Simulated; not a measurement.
**Run report: HfTe$_{2}$, geometry relaxation (part 1 of 2)**

System: HfTe$_{2}$ (3 atoms in the cell).
Method: DFT PBE+D3(BJ), scalar-relativistic, plane waves, PAW, PAW set soft_1, no spin polarisation.

The structure derives from a Materials Project entry. Figures and captions count atoms from 1; the log counts them from 0 in places.

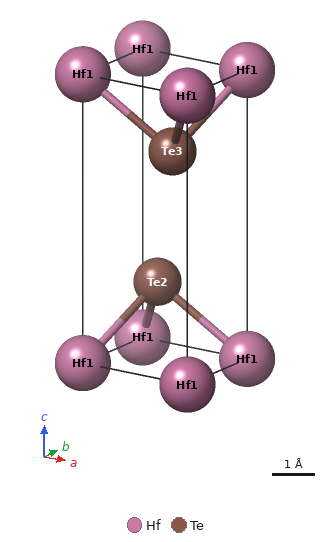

The starting structure (ball-and-stick view of the cell of the calculation, seen slightly off an axis; atoms are numbered from 1 in the order of the input). An atom can appear more than once, as a periodic image. Near neighbours in the periodic cell (some may lie outside the picture): Hf has 6 Te at 2.89 Å; Te has 3 Hf at 2.89 Å.

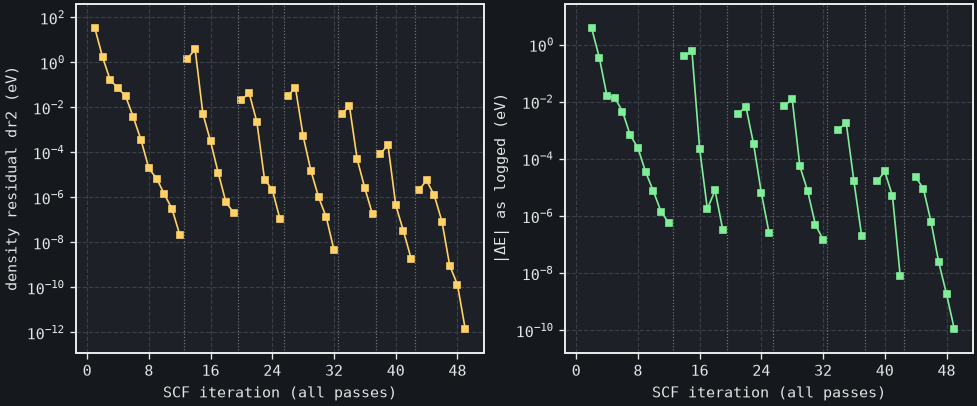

Convergence of the self-consistent field: density residual dr2 and size of the energy change against the SCF iteration. The dotted lines part the SCF passes of the relaxation: geometry steps, rejected trials and re-solves on a re-selected basis. The 7 passes take 5 to 12 iterations each, 49 in all.

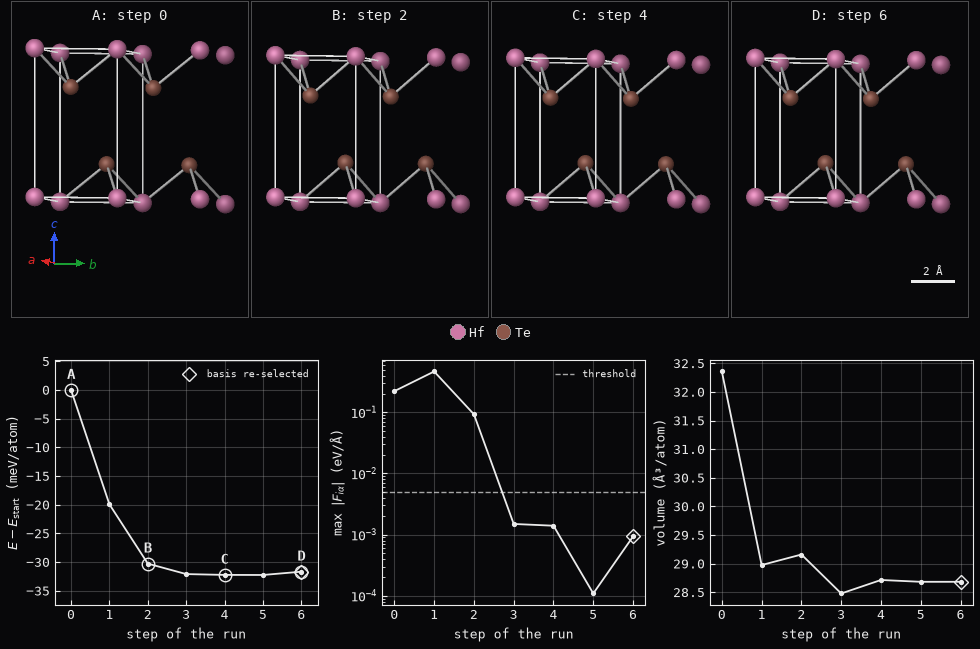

Frames of the relaxation (ball-and-stick view of the cell of the calculation, repeated 1 × 2 × 1, seen at an oblique angle) above the curves, on which the letters mark them (the first geometry is step 0 here and step 1 in the log).

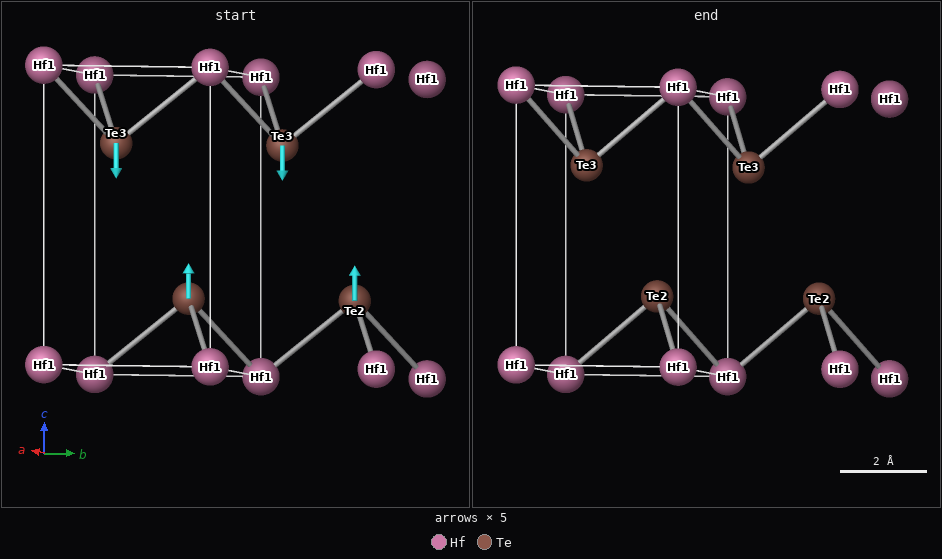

Before (left) and after (right) the relaxation, at one scale (ball-and-stick view of the cell of the calculation, repeated 1 × 2 × 1, seen at an oblique angle). The teal arrows give the displacements (without the part carried along by the change of the cell), magnified 5 times. The energy falls by 32.2 meV per atom in 5 geometry steps. The largest force component goes from 0.22 to 0.00093 eV/Å. Pressure: −1.31 GPa at the start and −0.01 GPa at the end. The largest moves relative to the cell, 0.17 Å, are those of Te2 and Te3. Hf stays in place. Cell: a = b 3.992 → 3.889 Å (−2.6 %), c 7.032 → 6.570 Å (−6.6 %). Volume −11.4 %. Distances before and after: Hf1–Te2 2.887 → 2.873 Å. Among the angles that change: Te2–Hf1–Te3 92.5° → 94.8°, Hf1–Te3–Hf1 87.5° → 85.2°, Te2–Hf1–Te2 87.5° → 85.2°. The space group stays P-3m1 (No. 164). A last SCF at the same geometry on a re-selected plane-wave basis shifts the energy by +0.6 meV per atom. (Atoms are counted from 1 in the order of the input.)

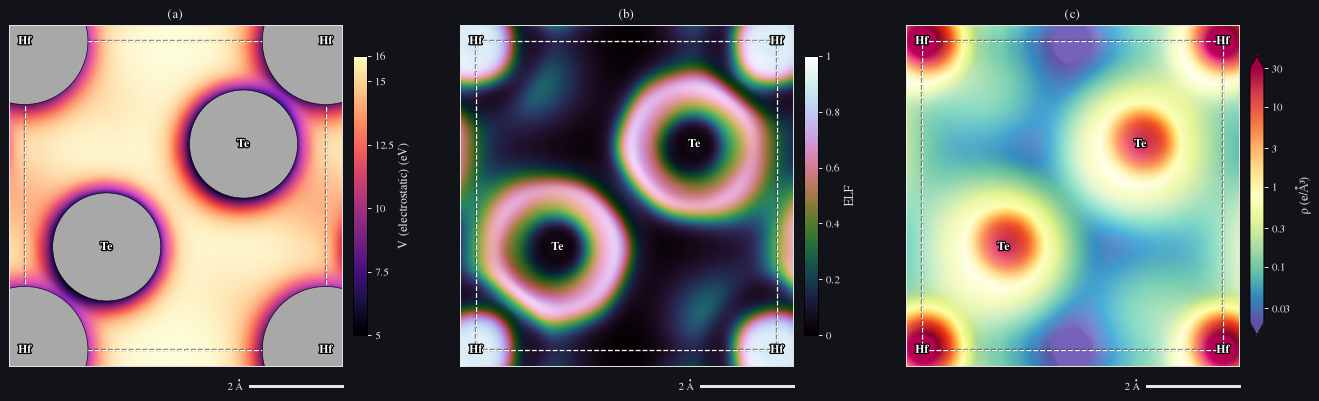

(a) electrostatic potential (local pseudopotential plus Hartree) felt by an electron; (b) ELF; (c) valence charge density (pseudo) on the (110) plane of the conventional cell. Grey discs, where drawn, cover atomic cores. The section cuts through Hf and Te sites. Hf–Te (2.87 Å): ρ is about 0.36 e/Å³ halfway; the ELF is about 0.55 at the midpoint; no shared pair; the contact is polar. Away from the nuclei the density in this plane falls to 0.01 e/Å³ at its lowest. The strong features right at Hf lie inside the PAW spheres (semicore, d or f shells) and say nothing about bonding. Outside the cores the potential energy rises away from the atoms and is highest about 2.7 Å from the nearest atoms; outside the discs it spans about 10 eV, and its zero is arbitrary. The fields are those of the smooth PAW valence density.

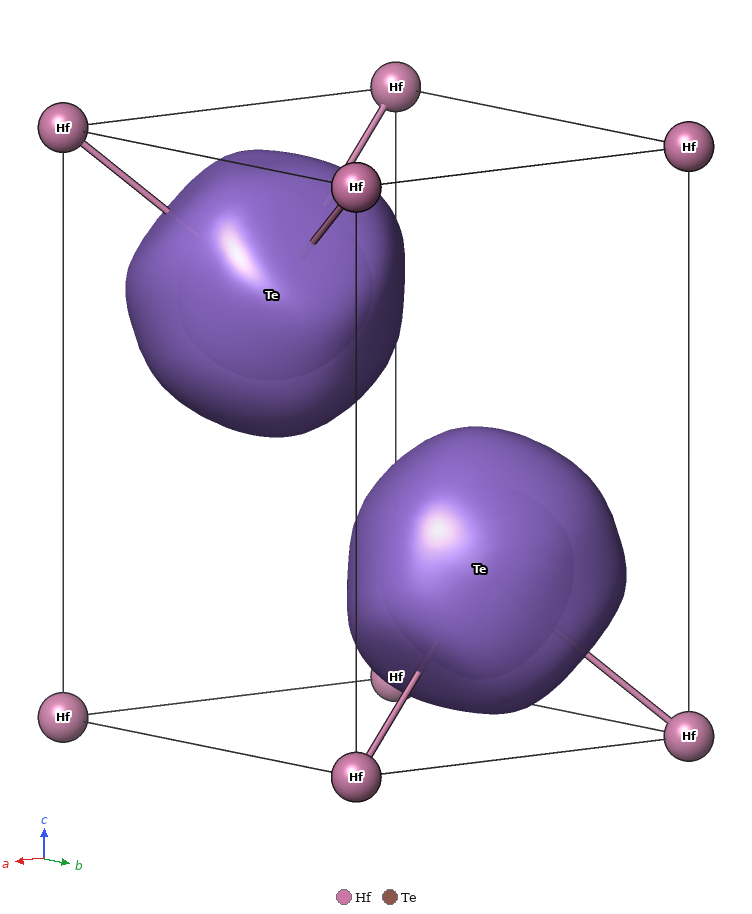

Isosurface of the electron localisation function at 0.55 (purple), seen at an oblique angle. Core shells and regions of very low density are left out. Sticks mark near contacts. The outline is the cell set on symmetry axes. Profiles from the grid: Hf–Te (2.87 Å): the ELF is about 0.55 at the midpoint; a polar contact without a shared pair, in a metal.

The input and output of the run follow.

Input
```yaml
crystal:
  lattice:
    - [3.9924001523, 0.0, 0.0]
    - [-1.9962000762, 3.457519954, 0.0]
    - [0.0, 0.0, 7.03236271]
  atoms:
    - { symbol: Hf, position: [0.0, 0.0, 0.0] }
    - { symbol: Te, position: [0.33333333, 0.66666667, 0.24730065] }
    - { symbol: Te, position: [0.66666667, 0.33333333, 0.75269935] }
basis:
  ecutwfc: 420
kpoints:
  mp_grid: { grid: [12, 12, 6] }
hamiltonian:
  xc: pbe
  pseudopotentials: { kind: paw, paw: { folder: soft_1 } }
  dispersion: d3bj
scf:
  occupations: { method: gaussian, width: 0.1 }
output:
  forces: true
  stress: true
  eigenvalues: true
  write_density: true
  write_potential: true
  elf: true
  volumetric_format: npy
relax:
  adjacent_minimum: "off"
  f_tol: 0.005
  max_steps: 80
  cell: { stress_tol: 0.05 }
```

Launch command:
```bash
dft run input.yaml --threads 4 --pin off --max-ram 8192MiB --backend cpu --events-out ev --progress --plain --runs-dir out
```

Output
```
Engine: dft, x86_64-unknown-linux-gnu
Pseudopotentials: kind: paw
Pseudopotential: Hf, paw, valence charge 26, recommended cutoff 420 eV (normal), [file]
Pseudopotential: Te, paw, valence charge 16, recommended cutoff 420 eV (normal), [file]
Functional definition: PBE
  parameter kappa = 0.804
  parameter beta = 0.06672455060314922
  exchange = pbe_x(kappa = kappa, mu = beta*pi^2/3)
  correlation = pbe_c(beta = beta)
Crystal: 3 atoms, lattice volume = 97.073 Å³
Basis set: ecut = 420 eV, 1943 PW (Γ), exchange–correlation on 54×54×96 points (8 copies of the dense FFT grid, shifted against one another)
Bands: 35, of which v1, the nominal top of the filled ones, is band 29 counted from 1 (28 counted from 0)
Symmetry: 12 space group operations
Space group: P-3m1 (ITA 164), of the structure as read, at distance tolerance 4.6e-5 Å
k-points: 100 of 864
Non-local potential: Hf, projectors of the file, l = 0: 3, l = 1: 2, l = 2: 2, l = 3: 3
Non-local potential: Te, projectors of the file, l = 0: 2, l = 1: 2, l = 2: 2, l = 3: 1
PAW form: soft (Blöchl's): semilocal exchange-correlation on the pseudo side does not see the compensation charge
PAW one-centre angular grid: Hf, 590 points (default); XC on 64 Gauss nodes
PAW one-centre angular grid: Te, 590 points (default); XC on 64 Gauss nodes
Initial density: superposition of atomic densities (chi_scale 0.1, normalization cell, long waves kept (reshape's long-wave potential 0.12 eV rms))
Initial wavefunctions: pseudopotential atomic-orbital guess
Functional: x = pbe(κ = 0.804, μ = 0.2195149727645171), c = pbe(β = 0.06672455060314922)
SCF iter   1: F=—  HF=-29690.134385 eV  |F-HF|=—  |Δ(HF+E_count)|=         —  Δρ=8.75e-2  dr2=3.28e1  ethr=3.10e-3  ⟨swp⟩=6.1  Hψ=13605  notcnv=0
preconditioner: auto → LDOS  [metal: Δε(μ)=0.002 eV  Ē_g=12.765 eV  σ=0.100 eV  W_gap=0.01  n_scr=22 (ndim 8)  ℏωp=20.6 eV  f_vac=0.075  D(μ)=3.03/eV (n_scr^D=22)  β→1.0]
SCF iter   2: F=—  HF=-29686.376858 eV  |F-HF|=—  |Δ(HF+E_count)|=    3.76e0  Δρ=3.91e-2  dr2=1.72e0  ethr=3.10e-3  ⟨swp⟩=4.6  Hψ=8720  notcnv=0  defer=109
preconditioner: auto → Kerker (q_TF=auto, 2.504 Å⁻¹)  [metal: Δε(μ)=0.032 eV  Ē_g=10.849 eV  σ=0.100 eV  W_gap=0.18  n_scr=22 (ndim 8)  ℏωp=20.6 eV  f_vac=0.095  D(μ)=0.27/eV (n_scr^D=0)  β→0.5]
SCF iter   3: F=—  HF=-29686.026448 eV  |F-HF|=—  |Δ(HF+E_count)|=   3.50e-1  Δρ=1.14e-2  dr2=1.57e-1  ethr=2.97e-3  ⟨swp⟩=3.1  Hψ=7098  notcnv=0  defer=109
SCF iter   4: F=—  HF=-29686.011121 eV  |F-HF|=—  |Δ(HF+E_count)|=   1.53e-2  Δρ=7.07e-3  dr2=7.21e-2  ethr=2.70e-4  ⟨swp⟩=2.0  Hψ=6840  notcnv=0  defer=112
SCF iter   5: F=—  HF=-29685.997110 eV  |F-HF|=—  |Δ(HF+E_count)|=   1.40e-2  Δρ=2.40e-3  dr2=3.04e-2  ethr=1.24e-4  ⟨swp⟩=2.0  Hψ=5640  notcnv=0  defer=112
SCF iter   6: F=—  HF=-29685.992567 eV  |F-HF|=—  |Δ(HF+E_count)|=   4.54e-3  Δρ=1.06e-3  dr2=3.56e-3  ethr=5.24e-5  ⟨swp⟩=2.0  Hψ=4949  notcnv=0  defer=112
SCF iter   7: F=—  HF=-29685.993250 eV  |F-HF|=—  |Δ(HF+E_count)|=   6.83e-4  Δρ=4.56e-4  dr2=3.36e-4  ethr=6.15e-6  ⟨swp⟩=2.0  Hψ=4064  notcnv=0  defer=112
SCF iter   8: F=—  HF=-29685.993492 eV  |F-HF|=—  |Δ(HF+E_count)|=   2.42e-4  Δρ=1.18e-4  dr2=1.94e-5  ethr=5.80e-7  ⟨swp⟩=2.9  Hψ=6111  notcnv=0  defer=112
SCF iter   9: F=—  HF=-29685.993527 eV  |F-HF|=—  |Δ(HF+E_count)|=   3.46e-5  Δρ=5.51e-5  dr2=6.82e-6  ethr=3.35e-8  ⟨swp⟩=2.0  Hψ=6368  notcnv=0  defer=112
SCF iter  10: F=—  HF=-29685.993534 eV  |F-HF|=—  |Δ(HF+E_count)|=   7.46e-6  Δρ=2.28e-5  dr2=1.40e-6  ethr=1.18e-8  ⟨swp⟩=2.0  Hψ=4893  notcnv=0  defer=112
SCF iter  11: F=—  HF=-29685.993536 eV  |F-HF|=—  |Δ(HF+E_count)|=   1.40e-6  Δρ=1.14e-5  dr2=3.05e-7  ethr=2.42e-9  ⟨swp⟩=2.0  Hψ=4875  notcnv=0  defer=112
SCF iter  12: F=-29685.993536 eV  HF=-29685.993536 eV  |F-HF|=1.72e-8  |Δ(HF+E_count)|=   5.72e-7  Δρ=3.55e-6  dr2=2.20e-8  ethr=1.72e-10  ⟨swp⟩=18.4  Hψ=28243  notcnv=0
SCF 1 converged in 12 iterations: F = -29685.993536 eV  dr2 = 2.20e-8
  greatest PAW one-centre occupation: 0.999 electrons in one spin orbital (limit 2), on the Hf atom at site 0 (counted from 0), in its partial waves of l = 0
relax step   1: F+E_penalty+E_count = -29685.99353617 eV  Δ(F+E_penalty+E_count) = +0.000e0 eV  max|allowed force component| = 2.222e-1 eV/Å  Δτ_max = 0.0000 Å  P = -1.309 GPa  Ω = 97.073 Å³  (12 SCF iters, dr2 threshold 1.00e-7 eV, accepted)
Crystal: 3 atoms, lattice volume = 86.929 Å³
Basis set: ecut = 420 eV, 1679 PW (Γ), exchange–correlation on 54×54×96 points (8 copies of the dense FFT grid, shifted against one another)
Initial density: handed on by an earlier stage of this run
Initial wavefunctions: those handed on with the density
iter 1 solved again at ethr=2.48e-3 eV; its pass at ethr=3.10e-3 eV (dr2=1.44e0 eV) is discarded
SCF iter   1: F=—  HF=-29686.269545 eV  |F-HF|=—  |Δ(HF+E_count)|=         —  Δρ=1.80e-2  dr2=1.46e0  ethr=2.48e-3  ⟨swp⟩=1.0  Hψ=18171  notcnv=0
preconditioner: auto → LDOS  [metal: Δε(μ)=0.076 eV  Ē_g=11.603 eV  σ=0.100 eV  W_gap=0.36  n_scr=22 (ndim 8)  ℏωp=21.8 eV  f_vac=0.021  D(μ)=0.76/eV (n_scr^D=2)  β→1.0]
SCF iter   2: F=—  HF=-29686.656408 eV  |F-HF|=—  |Δ(HF+E_count)|=   3.87e-1  Δρ=2.68e-2  dr2=3.79e0  ethr=2.48e-3  ⟨swp⟩=4.1  Hψ=8440  notcnv=0  defer=14  recentre
SCF iter   3: F=—  HF=-29686.053560 eV  |F-HF|=—  |Δ(HF+E_count)|=   6.03e-1  Δρ=2.19e-3  dr2=5.29e-3  ethr=2.48e-3  ⟨swp⟩=3.9  Hψ=7519  notcnv=0  defer=106
SCF iter   4: F=—  HF=-29686.053331 eV  |F-HF|=—  |Δ(HF+E_count)|=   2.29e-4  Δρ=6.78e-4  dr2=3.04e-4  ethr=9.13e-6  ⟨swp⟩=2.0  Hψ=6305  notcnv=0  defer=106
SCF iter   5: F=—  HF=-29686.053333 eV  |F-HF|=—  |Δ(HF+E_count)|=   1.77e-6  Δρ=1.15e-4  dr2=1.19e-5  ethr=5.24e-7  ⟨swp⟩=2.0  Hψ=6178  notcnv=0  defer=106
SCF iter   6: F=—  HF=-29686.053325 eV  |F-HF|=—  |Δ(HF+E_count)|=   7.82e-6  Δρ=3.58e-5  dr2=5.89e-7  ethr=2.05e-8  ⟨swp⟩=2.0  Hψ=6382  notcnv=0  defer=106
SCF iter   7: F=-29686.053324 eV  HF=-29686.053325 eV  |F-HF|=5.17e-8  |Δ(HF+E_count)|=   3.26e-7  Δρ=1.74e-5  dr2=2.07e-7  ethr=5.17e-10  ⟨swp⟩=16.9  Hψ=34464  notcnv=0
SCF 2 converged in 7 iterations: F = -29686.053324 eV  dr2 = 2.07e-7
  greatest PAW one-centre occupation: 0.998 electrons in one spin orbital (limit 2), on the Hf atom at site 0 (counted from 0), in its partial waves of l = 0
relax step   2: F+E_penalty+E_count = -29686.05332448 eV  Δ(F+E_penalty+E_count) = -5.979e-2 eV  max|allowed force component| = 4.662e-1 eV/Å  Δτ_max = 0.1947 Å  P = -1.637 GPa  Ω = 86.929 Å³  energy of the carried Pulay correction = +1.966e-3 eV  (7 SCF iters, dr2 threshold 3.00e-7 eV, accepted)
Crystal: 3 atoms, lattice volume = 87.481 Å³
Basis set: ecut = 420 eV, 1727 PW (Γ), exchange–correlation on 54×54×96 points (8 copies of the dense FFT grid, shifted against one another)
iter 1 solved again at ethr=3.99e-5 eV; its pass at ethr=3.10e-3 eV (dr2=2.32e-2 eV) is discarded
SCF iter   1: F=—  HF=-29686.087507 eV  |F-HF|=—  |Δ(HF+E_count)|=         —  Δρ=2.55e-3  dr2=2.14e-2  ethr=3.99e-5  ⟨swp⟩=1.1  Hψ=17389  notcnv=0
preconditioner: auto → LDOS  [metal: Δε(μ)=0.016 eV  Ē_g=11.519 eV  σ=0.100 eV  W_gap=0.09  n_scr=22 (ndim 8)  ℏωp=21.7 eV  f_vac=0.031  D(μ)=0.90/eV (n_scr^D=2)  β→1.0]
SCF iter   2: F=—  HF=-29686.091369 eV  |F-HF|=—  |Δ(HF+E_count)|=   3.86e-3  Δρ=3.03e-3  dr2=4.29e-2  ethr=3.70e-5  ⟨swp⟩=2.2  Hψ=6944  notcnv=0
SCF iter   3: F=—  HF=-29686.084638 eV  |F-HF|=—  |Δ(HF+E_count)|=   6.73e-3  Δρ=7.77e-4  dr2=2.25e-3  ethr=3.70e-5  ⟨swp⟩=2.0  Hψ=4087  notcnv=0
SCF iter   4: F=—  HF=-29686.084315 eV  |F-HF|=—  |Δ(HF+E_count)|=   3.23e-4  Δρ=1.15e-4  dr2=6.05e-6  ethr=3.89e-6  ⟨swp⟩=2.3  Hψ=5551  notcnv=0
SCF iter   5: F=—  HF=-29686.084308 eV  |F-HF|=—  |Δ(HF+E_count)|=   6.41e-6  Δρ=6.51e-5  dr2=2.21e-6  ethr=1.04e-8  ⟨swp⟩=2.8  Hψ=7727  notcnv=0
SCF iter   6: F=-29686.084308 eV  HF=-29686.084308 eV  |F-HF|=1.04e-7  |Δ(HF+E_count)|=   2.55e-7  Δρ=2.04e-5  dr2=1.06e-7  ethr=5.17e-10  ⟨swp⟩=10.3  Hψ=33025  notcnv=0
SCF 3 converged in 6 iterations: F = -29686.084308 eV  dr2 = 1.06e-7
```

Timing: the PBE+D3(BJ) cell relaxation behind this (3 atoms in its input) needed 32 s of wall time on 4 threads of Intel Xeon Platinum 8488C (Sapphire Rapids), with a peak memory of 0.68 GiB. The host was shared with other jobs. The program was a development build.
